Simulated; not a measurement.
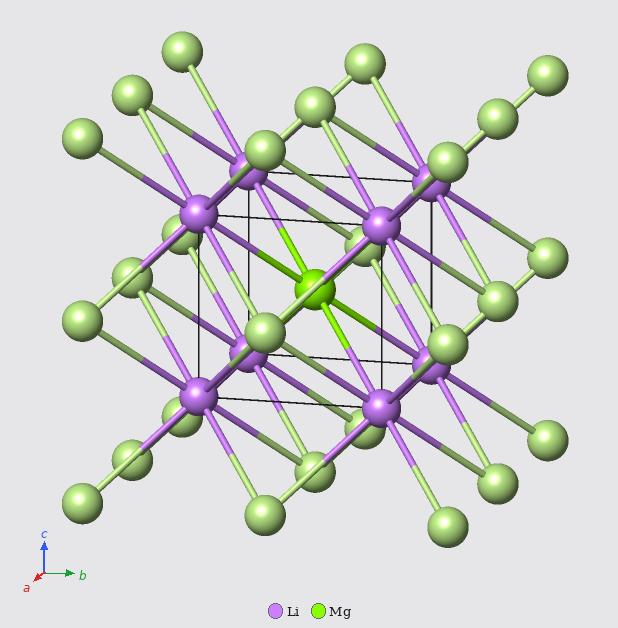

Ball-and-stick representation of a periodic structure, projected slightly off an axis. The wireframe shows the unit cell. Atoms just outside the outline that bond to atoms inside are added, in fainter colours.

Describe the crystal.

The material is LiMg. Strictly the space group is P4/mmm (No. 123, within 0.01 Å). It is a distorted form of a primitive cubic structure, space group Pm-3m (No. 221) within 0.25 Å: caesium chloride (CsCl, B2) type. Content of the cell: 1 Li, 1 Mg (Z = 1). Li is linked to eight Mg in a cubic arrangement. The neighbours of Mg are eight Li in a cubic arrangement. The bonds build a three-dimensional framework.

The structure comes from a structure listed in the Materials Project. The cell was then strained or its atoms displaced on purpose. The program was used for an electronic-structure calculation on it.

Timing: the PBEsol single point behind this (2 atoms in its input) took 1.7 s (wall time) on one thread (processor not recorded). The program was a development build.
